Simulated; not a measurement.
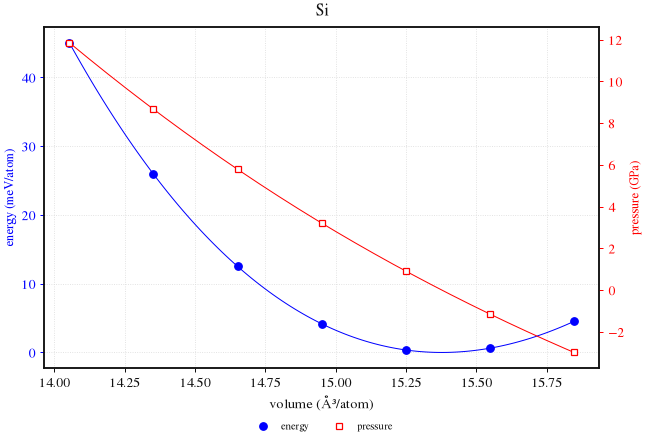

Computed with an electronic-structure code: plane-wave DFT, no spin polarisation; energies at scaled volumes of the given cell, shape and fractions fixed, counted from the fit's minimum, third-order Birch-Murnaghan fit. Level: PBE.

k mesh 11×11×11; occupations Fermi–Dirac; smearing width 0.05 eV; potentials built-in PAW; wave cutoff 420 eV; density cutoff 1680 eV.

Cell as given: a = 3.607 Å, b = 3.607 Å, c = 3.607 Å, α = 97.80°, β = 97.80°, γ = 136.76°; 2 atoms.

Figure. Energy and pressure against volume for Si, space group I4_1/amd (No. 141).

A third-order Birch–Murnaghan fit gives V0 = 15.38 Å³/atom, B0 = 107 GPa and B′ = 4.7. The energy is 45.07 meV/atom at volume 14.053 Å³/atom and 4.53 meV/atom at 15.847 Å³/atom; the lowest computed point is at volume 15.249 Å³/atom (0.36 meV/atom). The pressure falls from 11.86 GPa at volume 14.053 Å³/atom to −2.99 GPa at 15.847 Å³/atom, and changes sign near 15.38 Å³/atom.

Keep in mind: the atomic fractions, and in a volume scan the shape, are frozen while scaling, which makes layered, chain and framework solids too stiff.

Run time: the PBE equation of state behind this (2 atoms in its input) took 9.8 s of wall time on 2 threads of Intel Xeon Platinum 8488C (Sapphire Rapids). The host was shared, so the time is rough. The program was a development build.
